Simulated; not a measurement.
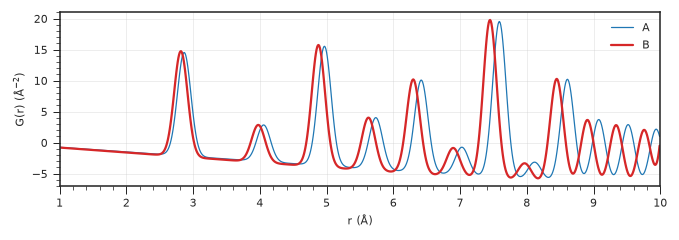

Computed X-ray G(r), with each pair weighted by the product of the atomic numbers (X-ray weights at Q = 0) and a uniform peak width σ = 0.10 Å. There is no Q-range truncation. Both curves are of Al in space group Fm-3m, for two cells of different size. A: the geometry relaxed with the program, DFT, revPBE, plane waves (420 eV) with PAW, scalar-relativistic; B: the input geometry of an electronic-structure calculation (not necessarily at equilibrium).

### Which cell is the larger, and by how much?

Cell A is larger: the volume of B is 5.5 % below that of A (16.72 and 15.80 Å³ per atom), a mean linear change of -1.9 %. The shortest distance is 2.870 Å in A and 2.817 Å in B.

### Give both cells.

Cell A: a = 4.059 Å, b = 4.059 Å, c = 4.059 Å, α = 90.00°, β = 90.00°, γ = 90.00°
Cell B: a = 3.983 Å, b = 3.983 Å, c = 3.983 Å, α = 90.00°, β = 90.00°, γ = 90.00°

Of two timed runs behind this, the shorter took 0.89 s of wall time and the longer 3.8 s, on 1 to 4 threads (processor not recorded). Of these: revPBE relaxation, 3.8 s on one thread. The program was a development build.
